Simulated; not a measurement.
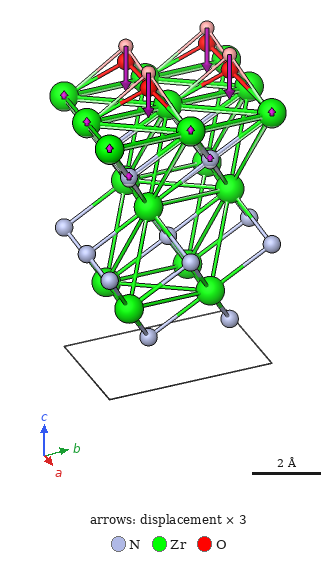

This is a constrained relaxation of a slab of composition Zr3N3O (cut from the Fm-3m phase). The starting structure is drawn faded, the final one solid; purple arrows show the displacements, 3 times their true length.

Style: ball-and-stick. Shown: the 2 × 2 repeat of the cell, outlined in the plane, without the vacuum, slightly off an axis.

Case: O put at a hollow Zr-Zr-Zr site. The slab is the (1 1 1) face of ZrN with O on it. 3 atoms are held fixed.

Level of theory: DFT r2SCAN, scalar-relativistic, plane waves, PAW. Settings: plane-wave cutoff 500 eV; k-point mesh 9 × 9 × 1; occupations gaussian; smearing width 0.1 eV; no spin polarisation; dipole correction; atoms relaxed in a fixed cell; force threshold 0.03 eV/Å; at most 70 steps.

Describe the change and its energy.

Answer. After 4 accepted moves (5 points after the start) the energy has fallen by 2.022 eV per cell of the calculation. Largest force component left free by the constraints: 6.5 eV/Å at the start, 0.019 eV/Å at the end. 1 step only repeated the SCF at the same geometry. The O atom moves most: 0.47 Å along the normal (−c). Largest moves by element: O 0.47 Å, Zr 0.09 Å, N 0.09 Å. The lattice vectors keep their values. Near-neighbour distances that change, for instance: O–Zr 2.412 → 2.105 Å, Zr–Zr 3.179 → 3.273 Å, N–Zr 2.261 → 2.324 Å, Zr–Zr 3.278 → 3.259 Å. Bond angles that change, for instance: Zr–O–Zr 84.5° → 100.8°, Zr–N–Zr 91.6° → 88.5°. The run took 92 s on 2 threads of Intel(R) Xeon(R) Platinum 8175M CPU @ 2.50GHz (Skylake/Cascade Lake), on a shared host, peak memory 1 GiB.

Limits of the set-up: the cell has an odd number of electrons but was run without spin polarisation; the periodic images lie only 3.2 Å apart, so the values are limited by the cell's size.
